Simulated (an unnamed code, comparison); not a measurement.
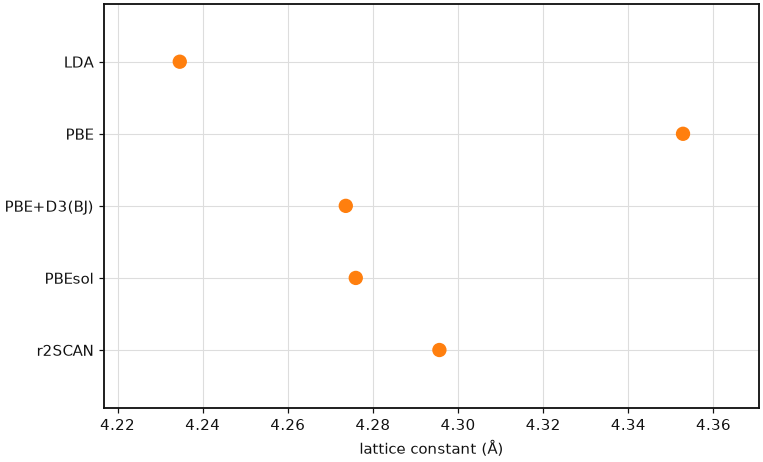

The plot gives the lattice constant a (I4/mmm, standard setting) of CaPd₂As₂, space group I4/mmm (No. 139) by several levels of theory; the measured value is left out.

Method: density functional and related methods for the ideal system with static nuclei, beside a published experiment (unnamed code).

The measurement: powder XRD, Rietveld; crushed flux-grown crystals.

Settings: LDA: 420 eV, k mesh 12×12×12, own relaxed cell; PBE: 420 eV, k mesh 12×12×12, own relaxed cell; PBE+D3(BJ): 420 eV, k mesh 12×12×12, own relaxed cell; PBEsol: 420 eV, k mesh 12×12×12, own relaxed cell; r2SCAN: 500 eV, k mesh 12×12×12, own relaxed cell.

Question: Where does the measured value lie?

Answer: The measured value is 4.2824 ± 0.0002 Å. Nearest: PBEsol. From nearest to farthest: PBEsol 4.276 (−0.2 %); PBE+D3(BJ) 4.274 (−0.2 %); r2SCAN 4.296 (+0.3 %); LDA 4.235 (−1.1 %); PBE 4.353 (+1.6 %) (values in Å). The measurement lies within the span of the levels: LDA falls short and PBE overshoots, the usual pattern of over- and underbinding.

Note: about the measurement and the calculation: same quantity in the same I4/mmm setting; measured value presumably at room temperature, computed for static nuclei; runs made as convergence tests (coarser mesh, lower cutoff, thinner slab) are left out here.

Notes kept with the whole set of runs made for this paper; some concern runs or levels that aren't shown here:
- Warning in the output of PBE, cutoff lowered to 240 eV probe on 6×6×6, PBE, cutoff lowered to 240 eV relax on 12×12×12: Warning: basis.ecutwfc = 240 eV is below the records' recommended 420 eV, and the density's cutoff is lower with it unless basis.ecutrho_ratio is high enough to keep the records' density cutoff: compare with a run at a higher cutoff
- The levels marked 'coarse k mesh' or 'cutoff lowered' are unconverged on purpose, to show what the saving costs.
- The runs used are flagged as follows: the cutoff lies below the one recommended for the datasets (PBE, cutoff lowered to 240 eV probe on 6×6×6, PBE, cutoff lowered to 240 eV relax on 12×12×12).
- The levels differ in their occupations: smearing of 0.15 eV for PBE, coarse k mesh, PBE, PBEsol, r2SCAN; smearing of 0.1 eV for PBE, cutoff lowered to 240 eV, LDA, PBE+D3(BJ).

Timing: 18 of the runs behind this (unnamed code; inputs of 5 atoms) took 5.2 s to 39 min of wall time each (median 2.9 min), on 1 to 4 threads of various Arm Neoverse and Intel Xeon processors. Of these: r2SCAN single point, 5.2 s on 4 threads; PBEsol single point, 9 s on 2 threads; PBE cell relaxation (4 runs), 48 s to 22 min each on 1 to 2 threads; PBE+D3(BJ) cell relaxation, 4.5 min on 2 threads; PBE elastic-constant run (2 runs), 8 to 29 min each on 1 to 2 threads; PBEsol elastic-constant run, 39 min on 2 threads. Each time covers all that its run computed. The hosts were shared, so the times are rough. The unnamed code was a development build.
